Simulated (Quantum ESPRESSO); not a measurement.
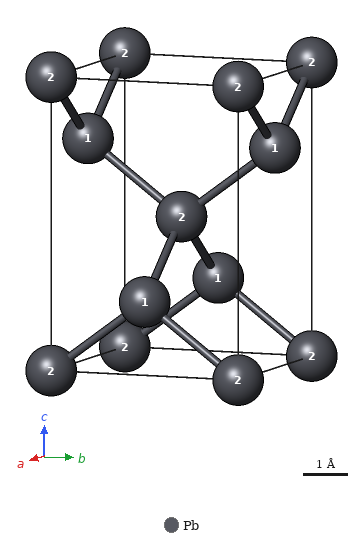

*The input geometry (ball-and-stick view of the cell 2 times as large as that of the calculation, set on its symmetry axes, seen slightly off an axis; atoms are numbered from 1 in the order of the input).*

Geometry relaxation, with input and output: Pb (part 1 of 2)

- system: Pb (I4₁/amd, 2 atoms in the cell)
- method: Kohn-Sham DFT of a periodic cell, PBEsol, GBRV 1.5 PBEsol, no spin polarisation (Quantum ESPRESSO 7.5)

The structure derives from a Materials Project entry.

### Input
```
&CONTROL
  calculation = 'relax'
  prefix = 'pwscf'
  outdir = './tmp'
  pseudo_dir = './pseudo'
  tprnfor = .true.
  tstress = .true.
  disk_io = 'low'
  nstep = 40
  forc_conv_thr = 0.0004
  etot_conv_thr = 1d-05
/
&SYSTEM
  ibrav = 0
  A = 4.76720335
  nat = 2
  ntyp = 1
  ecutwfc = 45
  ecutrho = 360
  nbnd = 21
  occupations = 'smearing'
  smearing = 'fd'
  degauss = 0.00367493
/
&ELECTRONS
  conv_thr = 4d-10
  electron_maxstep = 120
  mixing_beta = 0.5
/
&IONS
  ion_dynamics = 'bfgs'
/
ATOMIC_SPECIES
Pb   207.2000 pb_pbesol_v1.uspp.F.UPF
CELL_PARAMETERS alat
   0.0000000000    0.6925318286    0.7213873215
   0.6925318286    0.0000000000    0.7213873215
   0.6925318286    0.6925318286    0.0000000000
ATOMIC_POSITIONS alat
Pb     0.3462659143    0.3462659143    0.3606936607
Pb     0.0000000000    0.0000000000    0.0000000000
K_POINTS automatic
7 7 7 0 0 0
```

Hardware: 2 threads of Arm Neoverse V2, 24 GiB of memory available, shared host.

Launched with:
```bash
OMP_NUM_THREADS=1 mpirun -n 2 pw.x -nk 2 -in pw.in > pw.out
```

### The program's output
```
This program is part of the open-source Quantum ESPRESSO suite
     for quantum simulation of materials; please cite
         "P. Giannozzi et al., J. Phys.:Condens. Matter 21 395502 (2009);
         "P. Giannozzi et al., J. Phys.:Condens. Matter 29 465901 (2017);
         "P. Giannozzi et al., J. Chem. Phys. 152 154105 (2020);
          URL
     in publications or presentations arising from this work. More details at

     Message from routine setup:
     using ibrav=0 with symmetry is DISCOURAGED, use correct ibrav instead

     K-points division:     npool     =       2
     Subspace diagonalization in iterative solution of the eigenvalue problem:
     a serial algorithm will be used

     G-vector sticks info
     --------------------
     sticks:   dense  smooth     PW     G-vecs:    dense   smooth      PW
     Sum        1993     991    297                58403    20675    3343

     Using Slab Decomposition

     bravais-lattice index     =            0
     lattice parameter (alat)  =       9.0087  a.u.
     unit-cell volume          =     505.9011 (a.u.)^3
     number of atoms/cell      =            2
     number of atomic types    =            1
     number of electrons       =        28.00
     number of Kohn-Sham states=           21
     kinetic-energy cutoff     =      45.0000  Ry
     charge density cutoff     =     360.0000  Ry
     scf convergence threshold =      4.0E-10
     mixing beta               =       0.5000
     number of iterations used =            8  plain     mixing
     energy convergence thresh.=      1.0E-05
     force convergence thresh. =      4.0E-04
     Exchange-correlation= SLA  PW   PSX  PSC
                           (   1   4  10   8   0   0   0)
     nstep                     =           40

     celldm(1)=   9.008709  celldm(2)=   0.000000  celldm(3)=   0.000000
     celldm(4)=   0.000000  celldm(5)=   0.000000  celldm(6)=   0.000000

     crystal axes: (cart. coord. in units of alat)
               a(1) = (   0.000000   0.692532   0.721387 )
               a(2) = (   0.692532   0.000000   0.721387 )
               a(3) = (   0.692532   0.692532   0.000000 )

     reciprocal axes: (cart. coord. in units 2 pi/alat)
               b(1) = ( -0.721988  0.721988  0.693109 )
               b(2) = (  0.721988 -0.721988  0.693109 )
               b(3) = (  0.721988  0.721988 -0.693109 )

     PseudoPot. # 1 for Pb read from file:
     pb_pbesol_v1.uspp.F.UPF
     Pseudo is Ultrasoft + core correction, Zval = 14.0
     Generated by new atomic code, or converted to UPF format
     Using radial grid of  899 points,  6 beta functions with:
                l(1) =   0
                l(2) =   0
                l(3) =   1
                l(4) =   1
                l(5) =   2
                l(6) =   2
     Q(r) pseudized with  6 coefficients,  rinner =    1.000   1.000   1.000
                                                       1.000   1.000

     atomic species   valence    mass     pseudopotential
     Pb               14.00   207.20000     Pb( 1.00)

     16 Sym. Ops., with inversion, found ( 8 have fractional translation)

   Cartesian axes

     site n.     atom                  positions (alat units)
         1        Pb     tau(   1) = (   0.3462659   0.3462659   0.3606937  )
         2        Pb     tau(   2) = (   0.0000000   0.0000000   0.0000000  )

     number of k points=    40  Fermi-Dirac smearing, width (Ry)=  0.0037
                       cart. coord. in units 2pi/alat
        k(    1) = (   0.0000000   0.0000000   0.0000000), wk =   0.0058309
        k(    2) = (   0.1031412   0.1031412  -0.0990156), wk =   0.0466472
        k(    3) = (   0.2062824   0.2062824  -0.1980311), wk =   0.0466472
        k(    4) = (   0.3094236   0.3094236  -0.2970467), wk =   0.0466472
        k(    5) = (   0.2062824  -0.0000000  -0.0000000), wk =   0.0233236
        k(    6) = (   0.3094236   0.1031412  -0.0990156), wk =   0.0932945
        k(    7) = (   0.4125648   0.2062824  -0.1980311), wk =   0.0932945
        k(    8) = (  -0.2062824  -0.4125648   0.3960623), wk =   0.0932945
        k(    9) = (  -0.1031412  -0.3094236   0.2970467), wk =   0.0932945
        k(   10) = (  -0.0000000  -0.2062824   0.1980311), wk =   0.0466472
        k(   11) = (   0.4125648  -0.0000000  -0.0000000), wk =   0.0233236
        k(   12) = (   0.5157061   0.1031412  -0.0990156), wk =   0.0932945
        k(   13) = (  -0.1031412  -0.5157061   0.4950778), wk =   0.0932945
        k(   14) = (   0.0000000  -0.4125648   0.3960623), wk =   0.0466472
        k(   15) = (   0.6188473  -0.0000000  -0.0000000), wk =   0.0233236
        k(   16) = (  -0.0000000  -0.6188473   0.5940934), wk =   0.0466472
        k(   17) = (   0.0000000  -0.0000000   0.1980311), wk =   0.0116618
        k(   18) = (   0.2062824   0.2062824  -0.0000000), wk =   0.0233236
        k(   19) = (   0.3094236   0.3094236  -0.0990156), wk =   0.0466472
        k(   20) = (  -0.3094236  -0.3094236   0.4950778), wk =   0.0466472
        k(   21) = (  -0.2062824  -0.2062824   0.3960623), wk =   0.0466472
        k(   22) = (  -0.1031412  -0.1031412   0.2970467), wk =   0.0466472
        k(   23) = (   0.4125648   0.2062824  -0.0000000), wk =   0.0466472
        k(   24) = (  -0.2062824  -0.4125648   0.5940934), wk =   0.0932945
        k(   25) = (  -0.1031412  -0.3094236   0.4950778), wk =   0.0932945
        k(   26) = (  -0.0000000  -0.2062824   0.3960623), wk =   0.0466472
        k(   27) = (   0.4125648  -0.0000000   0.1980311), wk =   0.0466472
        k(   28) = (  -0.1031412  -0.5157061   0.6931089), wk =   0.0466472
        k(   29) = (   0.0000000  -0.4125648   0.5940934), wk =   0.0466472
        k(   30) = (  -0.2062824   0.6188473  -0.3960623), wk =   0.0932945
        k(   31) = (  -0.1031412   0.7219885  -0.4950778), wk =   0.0466472
        k(   32) = (  -0.0000000   0.6188473  -0.3960623), wk =   0.0466472
        k(   33) = (   0.0000000  -0.0000000   0.3960623), wk =   0.0116618
        k(   34) = (  -0.3094236  -0.3094236   0.6931089), wk =   0.0233236
        k(   35) = (  -0.2062824  -0.2062824   0.5940934), wk =   0.0466472
        k(   36) = (  -0.1031412  -0.1031412   0.4950778), wk =   0.0466472
        k(   37) = (  -0.1031412  -0.3094236   0.6931089), wk =   0.0466472
        k(   38) = (  -0.0000000  -0.2062824   0.5940934), wk =   0.0466472
        k(   39) = (   0.0000000  -0.0000000   0.5940934), wk =   0.0116618
        k(   40) = (  -0.1031412  -0.1031412   0.6931089), wk =   0.0233236

     Dense  grid:    58403 G-vectors     FFT dimensions: (  60,  60,  60)

     Smooth grid:    20675 G-vectors     FFT dimensions: (  40,  40,  40)

     Check: negative core charge=   -0.000002

     Initial potential from superposition of free atoms

     starting charge      27.9958, renormalised to      28.0000

     negative rho (up, down):  3.172E-02 0.000E+00
     Starting wfcs are   18 randomized atomic wfcs +    3 random wfcs

     Self-consistent Calculation

     iteration #  1     ecut=    45.00 Ry     beta= 0.50
     Davidson diagonalization with overlap
     ethr =  1.00E-02,  avg # of iterations =  5.1

     Threshold (ethr) on eigenvalues was too large:
     Diagonalizing with lowered threshold

     Davidson diagonalization with overlap
     ethr =  5.43E-05,  avg # of iterations =  4.7

     negative rho (up, down):  3.296E-02 0.000E+00

     total energy              =    -327.72528145 Ry
     estimated scf accuracy    <       0.01523895 Ry

     iteration #  2     ecut=    45.00 Ry     beta= 0.50
     Davidson diagonalization with overlap
     ethr =  5.44E-05,  avg # of iterations =  1.0

     negative rho (up, down):  3.416E-02 0.000E+00

     total energy              =    -327.72535873 Ry
     estimated scf accuracy    <       0.00260409 Ry

     iteration #  3     ecut=    45.00 Ry     beta= 0.50
     Davidson diagonalization with overlap
     ethr =  9.30E-06,  avg # of iterations =  1.9

     negative rho (up, down):  3.444E-02 0.000E+00

     total energy              =    -327.72550911 Ry
     estimated scf accuracy    <       0.00004819 Ry

     iteration #  4     ecut=    45.00 Ry     beta= 0.50
     Davidson diagonalization with overlap
     c_bands:  1 eigenvalues not converged
     c_bands:  2 eigenvalues not converged
     c_bands:  2 eigenvalues not converged
     c_bands:  1 eigenvalues not converged
     c_bands:  1 eigenvalues not converged
     c_bands:  1 eigenvalues not converged
     c_bands:  3 eigenvalues not converged
     ethr =  1.72E-07,  avg # of iterations = 11.1

     negative rho (up, down):  3.453E-02 0.000E+00

     total energy              =    -327.72555933 Ry
     estimated scf accuracy    <       0.00000495 Ry

     iteration #  5     ecut=    45.00 Ry     beta= 0.50
     Davidson diagonalization with overlap
     c_bands:  2 eigenvalues not converged
     ethr =  1.77E-08,  avg # of iterations = 12.0

     negative rho (up, down):  3.455E-02 0.000E+00

     total energy              =    -327.72556255 Ry
     estimated scf accuracy    <       0.00000015 Ry

     iteration #  6     ecut=    45.00 Ry     beta= 0.50
     Davidson diagonalization with overlap
     c_bands:  1 eigenvalues not converged
     ethr =  5.45E-10,  avg # of iterations =  8.4

     negative rho (up, down):  3.455E-02 0.000E+00

     total energy              =    -327.72556283 Ry
     estimated scf accuracy    <          5.1E-09 Ry

     iteration #  7     ecut=    45.00 Ry     beta= 0.50
     Davidson diagonalization with overlap
     ethr =  1.82E-11,  avg # of iterations =  6.2

     negative rho (up, down):  3.455E-02 0.000E+00

     total energy              =    -327.72556287 Ry
     estimated scf accuracy    <          1.0E-09 Ry

     iteration #  8     ecut=    45.00 Ry     beta= 0.50
     Davidson diagonalization with overlap
     ethr =  3.57E-12,  avg # of iterations =  4.2

     negative rho (up, down):  3.455E-02 0.000E+00

     End of self-consistent calculation

          k = 0.0000 0.0000 0.0000 (  2589 PWs)   bands (ev):

    -9.1782  -9.1782  -9.1496  -9.0847  -9.0691  -8.5753  -8.5377  -8.5377
    -8.5182  -8.4976  -3.4941   4.6644   8.4197   8.7097   8.7097  10.5863
    10.5863  10.7639  12.2110  15.7762  15.8587

          k = 0.1031 0.1031-0.0990 (  2602 PWs)   bands (ev):

    -9.2011  -9.1859  -9.1615  -9.0473  -9.0375  -8.5983  -8.5834  -8.5546
    -8.4805  -8.4767  -3.3001   3.9032   8.0919   8.2558   8.3424  10.9714
    11.0537  11.2605  13.4401  15.2274  15.6546

          k = 0.2063 0.2063-0.1980 (  2580 PWs)   bands (ev):

    -9.2286  -9.2046  -9.1538  -8.9994  -8.9939  -8.6324  -8.6231  -8.5861
    -8.4633  -8.4427  -2.7590   2.3901   7.5443   7.6026   7.8146  11.6100
    11.6712  12.7279  13.8988  15.5007  15.5436

          k = 0.3094 0.3094-0.2970 (  2572 PWs)   bands (ev):

    -9.2407  -9.2108  -9.1445  -8.9769  -8.9738  -8.6527  -8.6384  -8.6047
    -8.4586  -8.4271  -2.1019   1.1187   7.2246   7.2426   7.5100  11.7327
    11.8654  13.5479  14.9344  15.8554  15.8700

          k = 0.2063-0.0000-0.0000 (  2607 PWs)   bands (ev):

    -9.1932  -9.1932  -9.1667  -9.0537  -9.0082  -8.6506  -8.5451  -8.5291
    -8.5119  -8.4762  -3.2289   3.7531   7.5822   7.7514   9.4547   9.6937
    11.6545  12.0230  13.7482  14.4027  15.8608

          k = 0.3094 0.1031-0.0990 (  2585 PWs)   bands (ev):

    -9.2307  -9.1970  -9.1580  -9.0103  -8.9556  -8.7122  -8.5838  -8.5531
    -8.4873  -8.4407  -2.7905   2.6142   6.8246   7.1481   9.3571  10.1306
    12.3648  12.7106  14.3507  15.1913  15.8602

          k = 0.4126 0.2063-0.1980 (  2576 PWs)   bands (ev):

    -9.2594  -9.2154  -9.1196  -8.9669  -8.9335  -8.7271  -8.6341  -8.6111
    -8.4565  -8.4047  -2.1184   1.3017   6.1338   6.9001   8.9509  11.1139
    12.5562  13.0393  14.9650  15.8557  15.8574

          k =-0.2063-0.4126 0.3961 (  2580 PWs)   bands (ev):
```

Timing: the PBEsol relaxation behind this (2 atoms in its input) took 20 s on 2 MPI ranks of Arm Neoverse V2. The machine was shared, so the time is rough.
